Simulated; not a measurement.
System: CuPt₂₆ (cell with a defect).

```cif
data_structure
_symmetry_space_group_name_H-M 'P 1'
_symmetry_Int_Tables_number 1
_cell_length_a 8.4219
_cell_length_b 8.4219
_cell_length_c 8.4219
_cell_angle_alpha 60.000
_cell_angle_beta 60.000
_cell_angle_gamma 60.000
_cell_volume 422.39
loop_
_atom_site_label
_atom_site_type_symbol
_atom_site_fract_x
_atom_site_fract_y
_atom_site_fract_z
_atom_site_occupancy
Cu1 Cu 0.00000 0.00000 0.00000 1
Pt1 Pt 0.00000 0.00000 0.32939 1
Pt2 Pt 0.00000 0.00000 0.67061 1
Pt3 Pt 0.00000 0.32939 0.00000 1
Pt4 Pt 0.00003 0.33332 0.33332 1
Pt5 Pt 0.00000 0.32939 0.67061 1
Pt6 Pt 0.00000 0.67061 0.00000 1
Pt7 Pt 0.00000 0.67061 0.32939 1
Pt8 Pt 0.99997 0.66668 0.66668 1
Pt9 Pt 0.32939 0.00000 0.00000 1
Pt10 Pt 0.33332 0.00003 0.33332 1
Pt11 Pt 0.32939 0.00000 0.67061 1
Pt12 Pt 0.33332 0.33332 0.00003 1
Pt13 Pt 0.33332 0.33332 0.33332 1
Pt14 Pt 0.33282 0.33282 0.66718 1
Pt15 Pt 0.32939 0.67061 0.00000 1
Pt16 Pt 0.33282 0.66718 0.33282 1
Pt17 Pt 0.33282 0.66718 0.66718 1
Pt18 Pt 0.67061 0.00000 0.00000 1
Pt19 Pt 0.67061 0.00000 0.32939 1
Pt20 Pt 0.66668 0.99997 0.66668 1
Pt21 Pt 0.67061 0.32939 0.00000 1
Pt22 Pt 0.66718 0.33282 0.33282 1
Pt23 Pt 0.66718 0.33282 0.66718 1
Pt24 Pt 0.66668 0.66668 0.99997 1
Pt25 Pt 0.66718 0.66718 0.33282 1
Pt26 Pt 0.66668 0.66668 0.66668 1
```

Computed without spin polarisation.

These are results of an electronic-structure code, DFT PBE, scalar-relativistic, plane waves, PAW, not measurements.

What will maps of the valence pseudo-density and electron localisation function show?

Pt–Pt (2.77 Å): ρ is about 0.38 e/Å³ halfway; the ELF is about 0.30 at the midpoint (no shared electron pair shows on this line).
Cu–Pt (2.77 Å): ρ is about 0.29 e/Å³ halfway, with its minimum of 0.25 e/Å³ about 1.2 Å from Cu; the ELF is about 0.25 at the midpoint (no localised pair shows between them).
Pt–Pt (2.82 Å): ρ at the midpoint is about 0.34 e/Å³; the ELF is about 0.30 at the midpoint (no localised pair shows between them).

Does the calculation make it a metal, or give it a gap?

It has no gap at the Fermi level in this calculation.

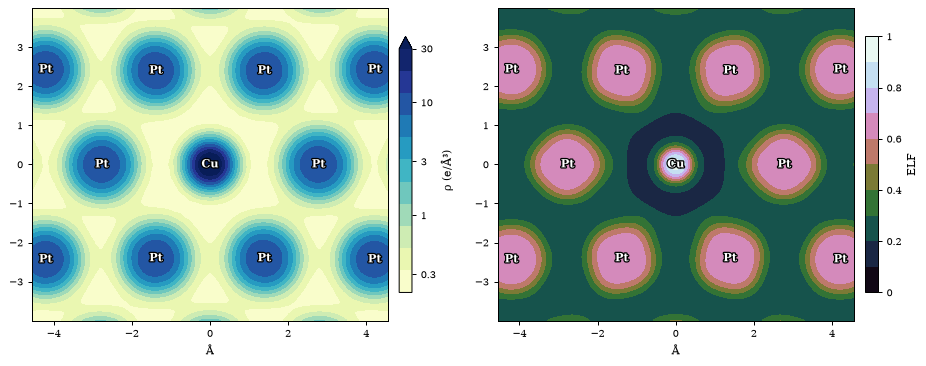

Computed valence pseudo-density and electron localisation function on the (010) plane of the calculation cell, in this order. 

The density is the valence pseudo-density of a PAW calculation; it isn't the true density close to the nuclei.

The PBE relaxation behind this (27 atoms in its input) needed 67 s of wall time on 4 threads of Intel Xeon Platinum 8259CL (Skylake/Cascade Lake), with a peak memory of 2.7 GiB. Launch command: `dft run input.yaml --threads 4 --pin off --max-ram 10240MiB --backend cpu --events-out ev --progress --plain --runs-dir out`. The host was shared with other jobs. The program was a development build.
